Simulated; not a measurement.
# Ni3Si: 6 runs along one coordinate

System: Ni3Si (P4mm, 4 atoms in the cell).
Method: DFT PBEsol, scalar-relativistic, plane waves, PAW, no spin polarisation.

The 6 runs differ only in the geometry, by a shift of atoms along one path in a fixed cell. The shift s is measured from run 4: Ni3 moves along the Cartesian direction (0.00, −1.00, 0.00), and Ni2 and Ni4 with it in fixed proportion. The structure derives from an entry of the Crystallography Open Database.

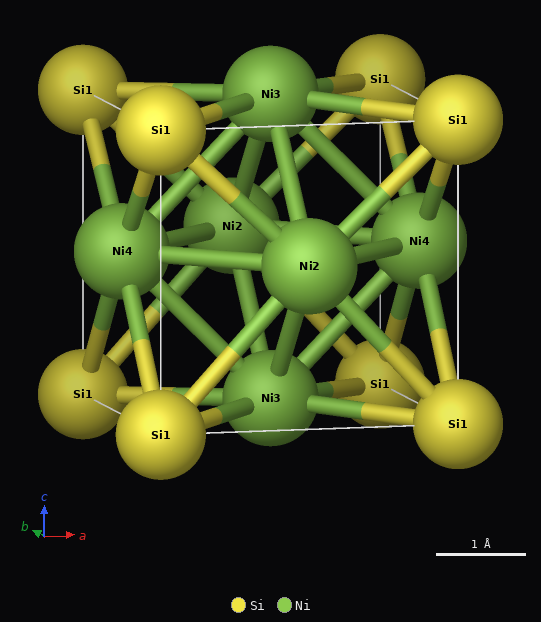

Figure 1. The structure of run 4 (ball-and-stick view of the cell of the calculation, set on other vectors, seen slightly off an axis; atoms are numbered from 1 in the order of the input). An atom can appear more than once, as a periodic image.

## Input of run 4
```yaml
crystal:
  lattice:
    - [3.4612457436, 0.0, 0.0]
    - [0.0, 3.4612457436, 0.0]
    - [0.0, 0.0, 3.4612457436]
  atoms:
    - { symbol: Si, position: [0.0, 0.0, 0.0] }
    - { symbol: Ni, position: [0.0, 0.536114165, 0.5] }
    - { symbol: Ni, position: [0.5, 0.036114165, 0.5] }
    - { symbol: Ni, position: [0.5, 0.536114165, 0.0] }
basis:
  ecutwfc: 420
kpoints:
  mp_grid: { grid: [14, 14, 14] }
hamiltonian:
  xc: pbesol
scf:
  occupations: { method: gaussian, width: 0.15 }
output:
  forces: true
  stress: true
  eigenvalues: true
```

Command:
```bash
dft run input.yaml --threads 1 --pin off --max-ram 2560MiB --backend cpu --events-out ev --progress --plain --runs-dir out
```

Run 2 differs from it as follows:
```diff
-    - { symbol: Ni, position: [0.0, 0.536114165, 0.5] }
-    - { symbol: Ni, position: [0.5, 0.036114165, 0.5] }
-    - { symbol: Ni, position: [0.5, 0.536114165, 0.0] }
+    - { symbol: Ni, position: [0.0, 0.6083424951, 0.5] }
+    - { symbol: Ni, position: [0.5, 0.1083424951, 0.5] }
+    - { symbol: Ni, position: [0.5, 0.6083424951, 0.0] }
```

## Results, with one run withheld

| run | shift s of Ni3 (Å) | free energy per atom, from the lowest run given (meV) | pressure (GPa) | force along the path (eV/Å) |
| --- | --- | --- | --- | --- |
| 1 | −0.3125 | 167.49 | 11.13 | 3.548 |
| 2 | −0.2500 | ? | ? | ? |
| 3 | −0.0625 | 24.45 | 2.00 | 1.210 |
| 4 | 0.0000 | 8.99 | 0.87 | 0.776 |
| 5 | 0.0625 | 0.00 | 0.20 | 0.379 |
| 6 | 0.3750 | 47.08 | 3.58 | −1.695 |

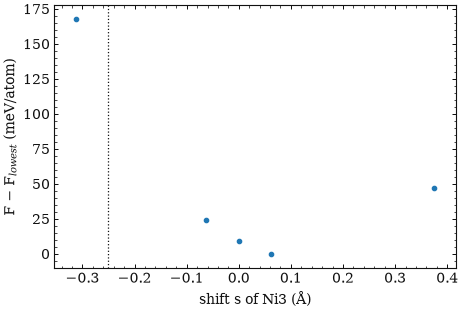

Figure 2. Free energy per atom of the runs given; the dotted line marks run 2.

Estimate the energy of run 2 from the others.

A cubic polynomial in the coordinate, fitted to the 5 runs given, misses them by at most 0.20 meV per atom. With x = s − 0.0125, it reads F = 6.4989 − 171.94 x + 894.88 x² − 308.35 x³ (meV per atom). At run 2 it gives 118.87 meV per atom, and the run itself gives 117.53. The slope of the fit gives a force −dF/ds of 2.822 eV/Å along the path (summed over the atoms that move), and the printed forces give 2.859 eV/Å. The fit has its minimum at s = 0.1139 Å.

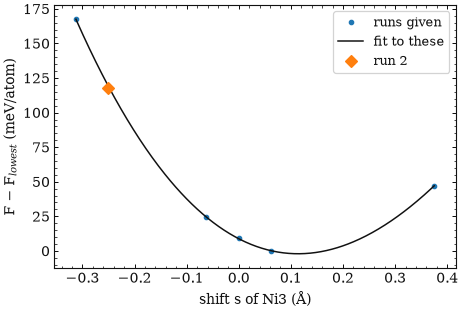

Figure 3. The fit and the withheld run.

## Output, shortened to warnings, some set-up lines, iterations and results (run 2)
```
Basis set: ecut = 420 eV, 799 PW (Γ), exchange–correlation on 48×48×48 points (8 copies of the dense FFT grid, shifted against one another)
Symmetry: 8 space group operations
k-points: 288 of 2744 (time reversal used)
Initial density: superposition of atomic densities (neutral atoms: chi_scale 0, normalization atom), corrected by the library's trained network
[...]
SCF iter   1: F=—  HF=-18038.079900 eV  |F-HF|=—  |Δ(HF+E_count)|=         —  Δρ=2.14e-2  dr2=9.57e-2  ethr=1.77e-3  ⟨swp⟩=5.3  Hψ=37491  notcnv=0
SCF iter   2: F=—  HF=-18038.061884 eV  |F-HF|=—  |Δ(HF+E_count)|=   1.80e-2  Δρ=4.93e-3  dr2=5.42e-3  ethr=1.65e-4  ⟨swp⟩=2.5  Hψ=20249  notcnv=0  defer=275
SCF iter   3: F=—  HF=-18038.060702 eV  |F-HF|=—  |Δ(HF+E_count)|=   1.18e-3  Δρ=1.63e-3  dr2=8.12e-4  ethr=9.35e-6  ⟨swp⟩=1.6  Hψ=11239  notcnv=0  defer=275
SCF iter   4: F=—  HF=-18038.060403 eV  |F-HF|=—  |Δ(HF+E_count)|=   2.99e-4  Δρ=4.22e-4  dr2=9.55e-5  ethr=1.40e-6  ⟨swp⟩=2.0  Hψ=13772  notcnv=0  defer=275
SCF iter   5: F=—  HF=-18038.060354 eV  |F-HF|=—  |Δ(HF+E_count)|=   4.95e-5  Δρ=1.08e-4  dr2=7.98e-6  ethr=1.65e-7  ⟨swp⟩=2.1  Hψ=12259  notcnv=0  defer=275
SCF iter   6: F=—  HF=-18038.060352 eV  |F-HF|=—  |Δ(HF+E_count)|=   1.54e-6  Δρ=3.92e-5  dr2=4.97e-7  ethr=1.38e-8  ⟨swp⟩=2.1  Hψ=14578  notcnv=0  defer=275
SCF iter   7: F=-18038.060352 eV  HF=-18038.060352 eV  |F-HF|=8.18e-8  |Δ(HF+E_count)|=   1.96e-8  Δρ=1.69e-5  dr2=8.02e-8  ethr=1.72e-10  ⟨swp⟩=8.2  Hψ=45616  notcnv=0
SCF 1 converged in 7 iterations: F = -18038.060352 eV  dr2 = 8.02e-8
SCF converged after 7 iterations
Free energy (F): -18038.060352 eV
Harris-Foulkes:  -18038.060352 eV  (|F-HF|=8.18e-8)
Internal energy: -18038.043102 eV  (E = F + TS)
E sigma→0 (E₀):  -18038.051727 eV
Entropy (-TS):   -0.017250 eV (-4.312 meV/atom)
Fermi energy:    18.182243 eV
--- Per-component energies (eV) ---
  E_band       = -810.306592
  E_kinetic    = 903.209189
  E_local      = -11488.176167  (includes V_loc(G=0)·N_el)
  E_nonlocal   = 1935.141193
  E_hartree    = 4899.111206
  E_xc         = -314.213777
  E_vxc        = -382.891302  (∫ρ·V_xc dr)
  E_paw        = -5285.229744  (= ΣΔE_a)
  E_vpaw       = -1575.812883  (= ΣTr[D̂ρ^β])
  E_aug_tail   = 0.001423  (compensation charges beyond the density's cutoff)
  E_ewald      = -8688.509851
  E_core_change = 0.623427  (= ΣΔE_core)
  E_smearing   = -0.017250  (= −TS)
  E_closure    = 0.000000  (closes the sum)
  Σ components = -18038.060352   (vs F -18038.060352, Δ=0.00e0)
--- Forces (eV/Å), atoms counted from 1 ---
  atom   1  Si     0.00000000     2.85949313     0.00000000
  atom   2  Ni     0.00000000    -1.48215497     0.00000000
  atom   3  Ni    -0.00000000     0.10488278     0.00000000
  atom   4  Ni    -0.00000000    -1.48215497     0.00000000
  max |Σ_I F_I| component: 6.60e-5 eV/Å
--- Stress (GPa, compression-positive) ---
        7.643858      -0.000000       0.000000
       -0.000000       9.125624       0.000000
        0.000000       0.000000       7.643858
  P = ⅓ Tr σ = 8.1378 GPa (81.378 kbar)
```

Notes: The run has no spin polarisation, so a magnetic state may lie lower.

Time and hardware: 6 timed runs behind this (PBEsol single point; inputs of 4 atoms) took 29 to 34 s of wall time each (median 32 s), on one thread of Intel Xeon Platinum 8259CL (Skylake/Cascade Lake). The hosts were shared with other jobs. The program was a development build.
